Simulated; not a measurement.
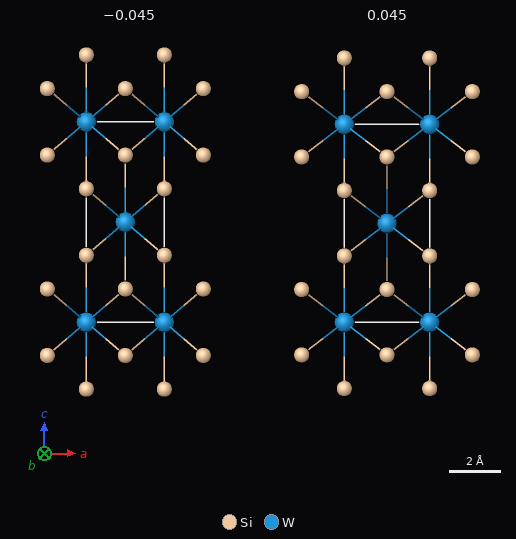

Solid Si2W (set up in I4/mmm), under uniaxial strain along a (b, c and atoms relaxed), with energies (extrapolated to zero smearing) counted from the relaxed crystal, which is the row at zero. The picture shows the first and the last member. Style: ball-and-stick. Shown: the cell of the calculation, along the b axis.

Computed with an electronic-structure code: DFT PBE, scalar-relativistic, plane waves, PAW. Settings: plane-wave cutoff 420 eV; k-point mesh 12 × 12 × 6; occupations gaussian; smearing width 0.1 eV; no spin polarisation; force threshold 0.008 eV/Å.

```csv
strain,energy (meV/atom),a (Å),b (Å),c (Å)
−0.045,34.58,3.084,3.269,7.921
−0.03,14.82,3.132,3.255,7.902
−0.015,?,?,?,?
0.0,0.00,3.229,3.229,7.867
0.015,3.35,3.277,3.216,7.853
0.03,13.36,3.326,3.205,7.838
0.045,29.44,3.374,3.194,7.824
```

Question: One row is withheld. What does the calculation give there?

Answer: A parabola through three neighbouring rows (−0.045, −0.03, 0.0) gives, with Lagrange weights, (−0.3333)(34.58) + (1.0000)(14.82) + (0.3333)(0.00) = 3.29 meV/atom. The calculation gives 3.48 meV/atom (a = 3.181 Å, b = 3.242 Å, c = 7.885 Å). The estimate is 0.19 meV/atom too low. From the first member to the last: W–W 3.084 → 3.374 Å, W–W 3.269 → 3.194 Å, Si–W 2.603 → 2.658 Å.

The whole series:

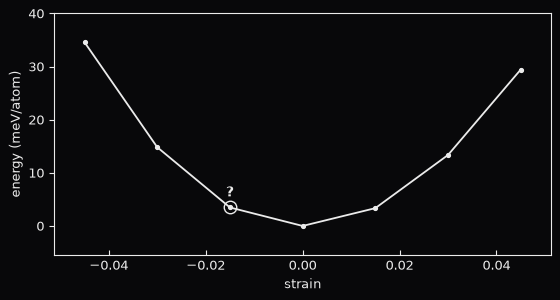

Whether another phase lies lower wasn't checked.

Wall-clock times with 6 atoms in the input, where recorded: PBE single point, 15 s; PBE cell relaxation (6 runs), 97 s to 2.1 min each. They ran on one thread of Intel Xeon Platinum 8259CL (Skylake/Cascade Lake). Launch command: `dft run input.yaml --threads 1 --pin off --max-ram 2560MiB --backend cpu --events-out ev --progress --plain --runs-dir out`. This isn't a like-for-like benchmark. The hosts were shared, and the program was a development build.
